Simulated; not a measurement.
Sn

Input

```
crystal:
  lattice:
    - [-1.8946518192, 1.8946518192, 1.8946518192]
    - [1.8946518192, -1.8946518192, 1.8946518192]
    - [1.8946518192, 1.8946518192, -1.8946518192]
  atoms:
    - { symbol: Sn, position: [0.0, 0.0, 0.0] }
hamiltonian:
  xc: lda
  pseudopotentials: { kind: paw }
kpoints:
  mp_grid: { grid: [10, 10, 10] }
scf:
  occupations: { method: fermi_dirac, width: 0.05 }
output:
  forces: true
  stress: true
  eigenvalues: true
  write_density: true
  write_potential: true
  elf: true
  volumetric_format: npy
relax:
  f_tol: 0.01
  max_steps: 40
  cell: { stress_tol: 0.05 }
```

Launched as:

```sh
dft run input.yaml --threads 2 --pin off --max-ram 5632MiB --backend cpu --events-out ev --progress --plain --runs-dir out
```

Below, planes, directions and counts refer to the conventional cell (a = 3.70 Å, b = 3.70 Å, c = 3.70 Å, α = 90.00°, β = 90.00°, γ = 90.00°).

The fields are those of the run's last geometry, not of the input's.

Space group Im-3m; a cell that goes back to a database of computed crystals (as listed there, or changed since), not necessarily the ambient phase.

Computed with Kohn-Sham DFT of a periodic cell, LDA, built-in PAW.

Q: What can the converged valence pseudo-density and electron localisation function tell about the bonding?

A: Sn–Sn (3.20 Å): ρ is about 0.18 e/Å³ halfway; the ELF is about 0.40 at the midpoint.

Q: Metal or insulator at this level of theory?

A: It is gapless in this calculation (a metal or semimetal).

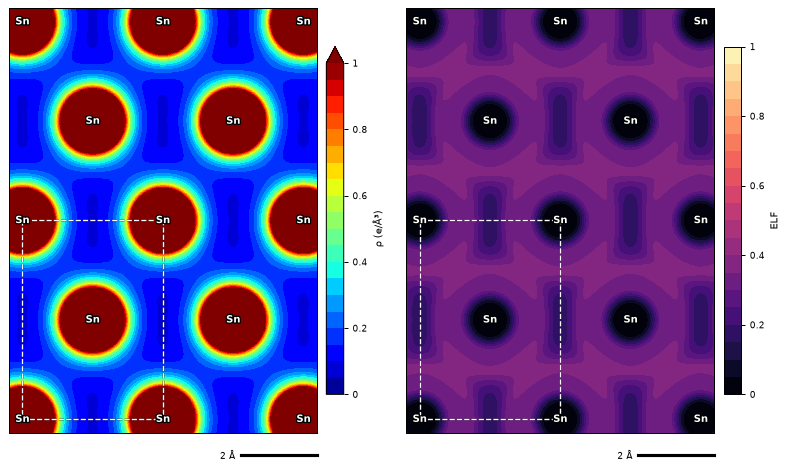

Computed valence pseudo-density and electron localisation function on the (101) plane of the conventional cell, in this order. 

The density is the valence pseudo-density of a PAW calculation; it isn't the true density close to the nuclei.

The LDA cell relaxation behind this took 2.1 s on 2 threads of Arm Neoverse V2, with a peak memory of 0.28 GiB. The host was shared, and the program was a development build.
